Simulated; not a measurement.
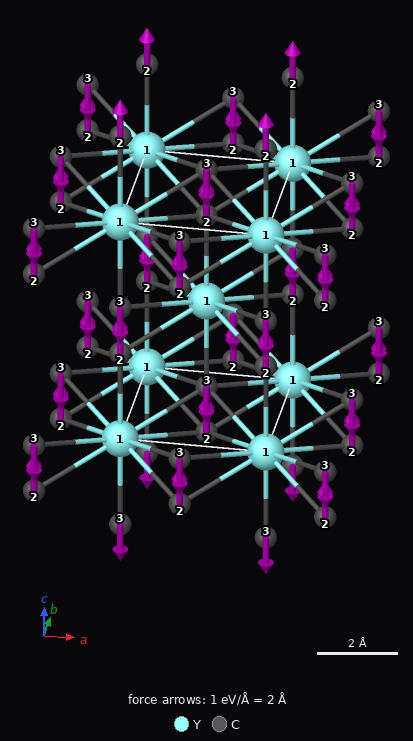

A changed version of a symmetric starting cell of YC2, with the computed forces as purple arrows. Besides, all lengths are scaled by +1.0 % (volume +3.1 %). Style: ball-and-stick. Shown: the conventional cell (2 times the calculation's cell), from a free direction. Lengths and directions refer to the drawn axes.

All numbers below come from DFT PBE, scalar-relativistic, plane waves, PAW. (plane-wave cutoff 420 eV; k-point mesh 16 × 16 × 16; occupations gaussian; smearing width 0.1 eV; no spin polarisation)

Q: Where do the forces point?

A: The atoms keep their fractional coordinates. No relaxation follows. The starting cell wasn't computed here and needn't be at equilibrium, so the pressure needn't be due to the change alone. Some distances before and after: C–Y 2.680 → 2.708 Å, C–Y 2.445 → 2.470 Å, C–C 1.298 → 1.312 Å. The space group stays I4/mmm (No. 139). The pressure is −4.0 GPa (not all of it need come from the change, since the unchanged cell can be under pressure at this level too). The principal stresses (compression positive) are −6.6 GPa along c and −2.7 GPa across it. The largest forces, 0.53 eV/Å, act on C2 and C3; on C2 it points along +c.

Cost: the PBE single point behind this (3 atoms in its input) needed 29 s of wall time on one thread (processor not recorded). Launch command: `dft run input.yaml --threads 1 --pin off --max-ram 1331MiB --backend cpu --events-out ev --progress --plain --runs-dir out`. The program was a development build.
